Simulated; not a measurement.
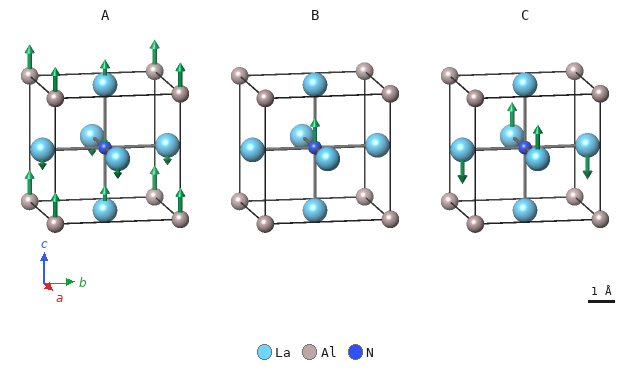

Three optical modes of a crystal of La$_{3}$AlN at the zone centre, in no order (one member of each degenerate set). Displacements are drawn as green arrows; their common scale and sign are arbitrary. The picture is a ball-and-stick view of the cell of the calculation, seen slightly off an axis.

Level of theory: DFT PBE, scalar-relativistic, plane waves, PAW. (plane-wave cutoff 420 eV; k-point mesh 8 × 8 × 8; occupations fermi dirac; smearing width 0.15 eV; no spin polarisation)

The frequencies depend somewhat on the k-mesh and the smearing.

Q: Order them from the lowest to the highest frequency (imaginary ones first).

A: C (76 cm⁻¹), A (133 cm⁻¹), B (290 cm⁻¹). C, T₂u: The Al and N atoms stay at rest; all motion is along c; atoms of one kind move against one another, with no net shift of their sublattice; the La–N bond lengths don't change to first order, so for these it is a bending, tilting or sliding motion. A, T₁u: All motion is along c; it stretches short La–N bonds (2.55 Å); the kinetic energy is shared as La 80 %, Al 20 %. B, T₁u: The La and Al atoms hardly move; the N sublattice moves as a whole against them, along c; it stretches short La–N bonds (2.55 Å); the kinetic energy is shared as N 97 %, La 3 %. The crystal is metallic in this run.

Run time: the PBE phonon run behind this took 12 min (wall time) on one thread of Intel Xeon at 2.5 GHz (Skylake/Cascade Lake), with a peak memory of 1.9 GiB. Launch command: `dft run input.yaml --threads 1 --pin off --max-ram 2560MiB --backend cpu --events-out ev --progress --plain --runs-dir out`. The host was shared with other jobs. The program was a development build.
